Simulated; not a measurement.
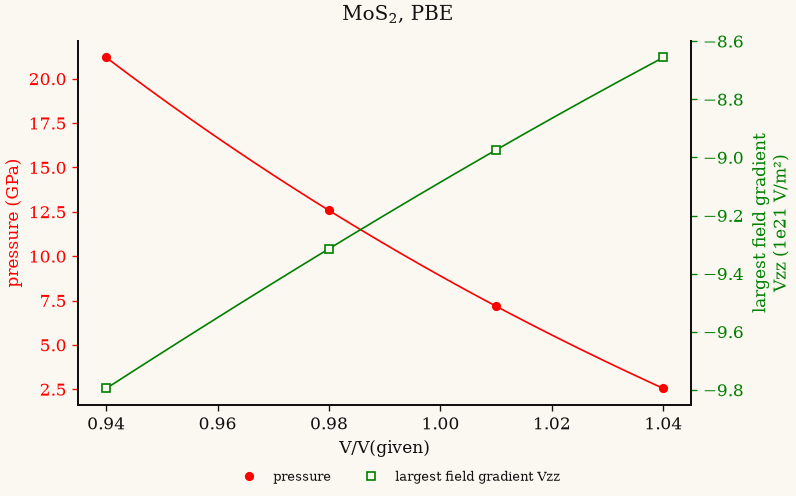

The figure shows the pressure and largest field gradient Vzz against V/V(given) for MoS₂, space group P6_3/mmc (No. 194).

Cell as given: a = 3.161 Å, b = 3.161 Å, c = 12.295 Å, α = 90.00°, β = 90.00°, γ = 120.00°; 6 atoms.

Computed with an electronic-structure code: periodic Kohn-Sham DFT of a crystal at fixed atoms, scaled to the stated factor times the given cell; pressure positive in compression. Level: PBE.

method frozen-core PAW; relativity scalar; k mesh 10×10×3; occupations Fermi–Dirac; smearing width 0.03 eV; wave cutoff 420 eV; PAW set soft_2.

V(given) is 17.73 Å³/atom.

Question: What does the pressure do across the range?

Answer: It falls from 21.2 GPa at V/V(given) 0.94 to 2.5 GPa at 1.04.

Question: What does the largest field gradient Vzz do across the range?

Answer: It rises from −9.795 1e21 V/m² at V/V(given) 0.94 to −8.656 1e21 V/m² at 1.04.

Keep in mind: field gradient without spin-orbit coupling on heavy atoms; the volumes run don't bracket the minimum of the energy, so any equilibrium value is extrapolated; the atomic fractions, and in a volume scan the shape, are frozen while scaling, which makes layered, chain and framework solids too stiff.

The computed values:

| V/V(given) | pressure (GPa) | largest field gradient Vzz (1e21 V/m²) |
| --- | --- | --- |
| 0.94 | 21.2 | −9.795 |
| 0.98 | 12.6 | −9.314 |
| 1.01 | 7.2 | −8.974 |
| 1.04 | 2.5 | −8.656 |

Time and hardware: 4 timed runs behind this (inputs of 6 atoms) took 2.9 to 4.2 s of wall time each, on 2 threads of Intel Xeon Platinum 8488C (Sapphire Rapids). Launch command: `dft run input.yaml --threads 2 --pin off --max-ram 6144MiB --backend cpu --events-out ev --progress --plain --runs-dir out`. The hosts were shared, so the times are rough. The program was a development build.
